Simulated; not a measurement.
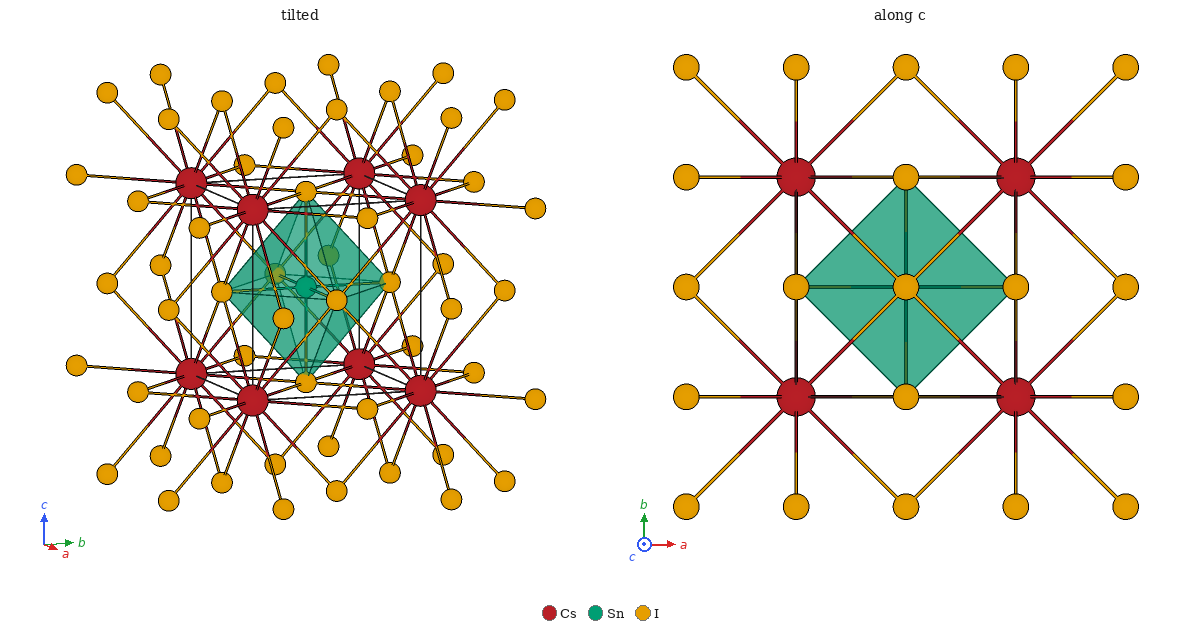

Crystal structure, polyhedral style, seen slightly off an axis and along the c axis. The simulation cell is outlined; an atom on or near a face, edge or corner is repeated at each equivalent position. A few atoms beyond the faces are included.

Input deck:
```yaml
crystal:
  lattice:
    - [6.2057, 0.0, 0.0]
    - [0.0, 6.2057, 0.0]
    - [0.0, 0.0, 6.702156]
  atoms:
    - { symbol: Cs, position: [0.0, 0.0, 0.0] }
    - { symbol: Sn, position: [0.5, 0.5, 0.5] }
    - { symbol: I, position: [0.0, 0.5, 0.5] }
    - { symbol: I, position: [0.5, 0.0, 0.5] }
    - { symbol: I, position: [0.5, 0.5, 0.0] }
basis:
  ecutwfc: 420
kpoints:
  mp_grid: { grid: [6, 6, 6] }
hamiltonian:
  xc: pbesol
scf:
  occupations: { method: gaussian, width: 0.03 }
output:
  forces: true
  stress: true
  eigenvalues: true
  write_density: true
  write_potential: true
  elf: true
  volumetric_format: npy
```
Run as:
```sh
dft run input.yaml --threads 1 --pin off --max-ram 2560MiB --backend cpu --events-out ev --progress --plain --runs-dir out
```

Computed with DFT PBEsol, scalar-relativistic, plane waves, PAW. Settings: 420 eV cutoff, a 6×6×6 grid in reciprocal space, Gaussian smearing of 0.03 eV, no spin polarisation.

> Predict the gap.

A semiconductor at this level, with a gap of 0.26 eV on the k-mesh (the true edges may lie between mesh points, so the gap can be somewhat smaller).

> What pressure does the calculation give for this cell?

The computed pressure is -1.4 GPa (stretched: it would shrink). The stress isn't hydrostatic: its largest component is 2.4 GPa in size.

It goes back to a measured structure from the Crystallography Open Database. The cell was then strained or its atoms displaced on purpose. It was run through an electronic-structure code as a DFT input.

The PBEsol single point behind this (5 atoms in its input) took 34 s on one thread of Arm Neoverse V2, with a peak memory of 0.65 GiB. The host was shared, so the time is rough. The program was a development build.
